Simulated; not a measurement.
# GaSb: what the fields show

```
CELL_PARAMETERS angstrom
6.04094 0.00000 0.00000
0.00000 0.00000 -6.04094
0.00000 6.04094 0.00000
ATOMIC_POSITIONS crystal
Sb 0.75000 0.75000 0.25000
Sb 0.25000 0.75000 0.75000
Sb 0.25000 0.25000 0.25000
Sb 0.75000 0.25000 0.75000
Ga 0.50000 0.50000 0.00000
Ga 0.00000 0.50000 0.50000
Ga 0.00000 0.00000 0.00000
Ga 0.50000 0.00000 0.50000
```

Space group F-43m.

All numbers below come from Kohn-Sham DFT of a periodic cell, PBEsol with D3(BJ), built-in PAW.

The density is the valence pseudo-density of a PAW calculation; it isn't the true density close to the nuclei.

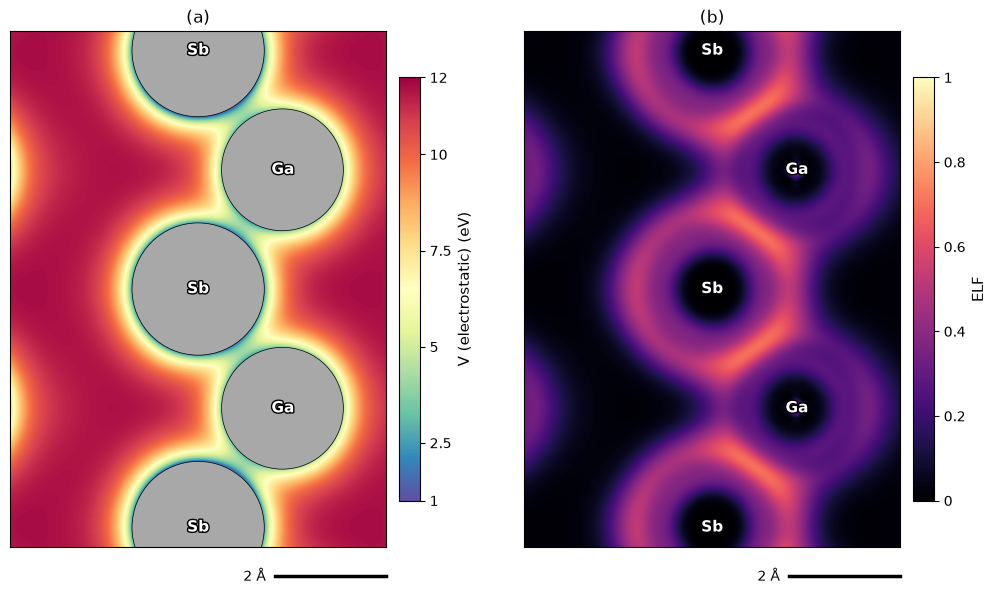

Figure 1. (a) electrostatic potential (local pseudopotential plus Hartree) felt by an electron; (b) ELF on the (101) plane of the conventional cell. Grey discs cover the atomic cores in the potential map.

> What do the fields say about this system?

- Atoms in the plane: Sb and Ga.
- Ga–Sb (2.62 Å): the ELF peaks at about 0.70 between the atoms.
- The features right at Ga lie inside the PAW spheres, where the map follows smoothed inner orbitals and isn't to be read closely.
- Outside the cores the potential energy rises away from the atoms and is highest about 2.6 Å from the nearest atoms; its zero is arbitrary.

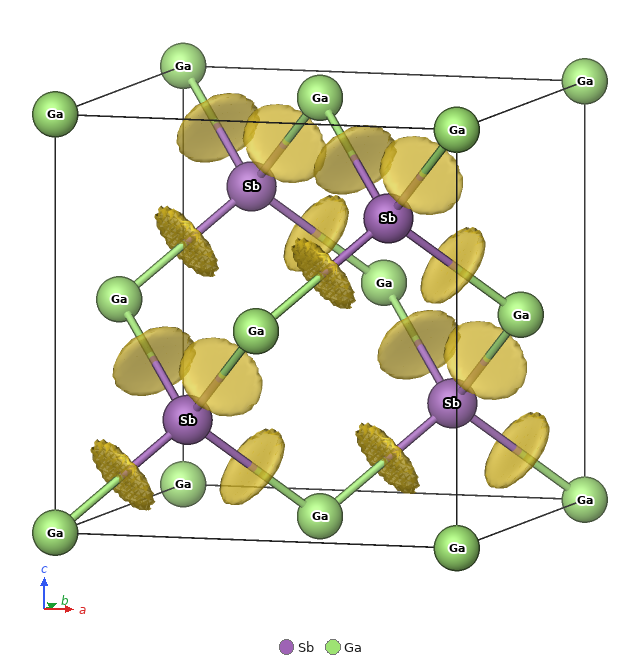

Figure 2. Isosurface of the ELF at 0.65 (yellow), seen slightly off an axis. Only the valence region is drawn (cores and ρ < 0.01 e/Å³ removed). Sticks mark near contacts.

> What do the ELF domains correspond to?

The surface consists of 16 regions between bonded Ga–Sb atoms (shared pairs), counted in one cell of 8 atoms. Regions shared between cells count once.

> Does the calculation give a band gap?

It is gapped, with a Kohn–Sham gap of 0.25 eV at the computed k-points, an upper bound to the gap of this method.

Time and hardware: the PBEsol+D3(BJ) cell relaxation behind this (2 atoms in its input) took 11 s on 2 threads of Intel Xeon Platinum 8488C (Sapphire Rapids), with a peak memory of 0.44 GiB. Launch command: `dft run input.yaml --threads 2 --pin off --max-ram 5120MiB --backend cpu --events-out ev --progress --plain --runs-dir out`. The host was shared, and the program was a development build.
